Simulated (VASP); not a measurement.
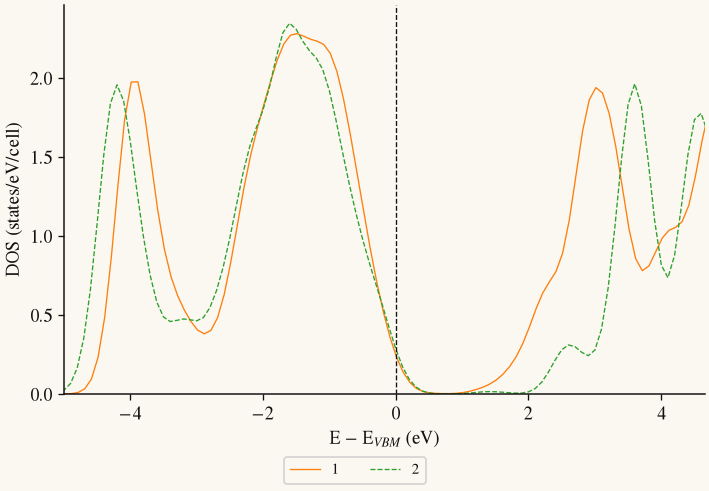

Total densities of states of zincblende CdTe, space group F-43m, 2 atoms in the primitive cell (cubic a = 6.560 Å), by two methods on the same cell. The DOS curves are built from the levels of the k mesh with Gaussians 0.55 eV wide, which also blur the band edges; ripples of that width can come from the mesh. Each is counted from its own valence-band top.

Question: Which curve is which? The methods: PBE, HSE06.

Answer: 1 is PBE; 2 is HSE06. PBE gives a gap of 0.66 eV and HSE06 gives a gap of 1.44 eV.

The meshes differ, so part of the difference in shape comes from the coarser one.

Settings. PBE: VASP PAW PBE potentials, release 64 (Cd, Te), no spin polarisation, no spin-orbit coupling, 10×10×10 k mesh, 450 eV cutoff, Gaussian smearing of 0.02 eV (VASP 6.6.1). HSE06: VASP PAW PBE potentials, release 64 (Cd, Te), no spin polarisation, no spin-orbit coupling, 6×6×6 k mesh, 450 eV cutoff, Gaussian smearing of 0.02 eV (VASP).

Gaps are the smallest over all k points computed. Spin-orbit coupling is left out, which matters for Te. The cell was derived from a database entry in an earlier step, so it needn't be the measured one. HSE06: the PAW data sets were made with another functional. LDA, GGA and most meta-GGA functionals understate gaps.

Wall-clock times with 2 atoms in the input: PBE band structure, 38 s; HSE06 band structure, 47 min. They ran on 2 MPI ranks of Intel Xeon Platinum 8488C (Sapphire Rapids). Launch command: `mpirun -np 2 vasp_std > vasp.out`. The times give a sense of scale, and aren't a controlled comparison. The hosts were shared with other jobs.
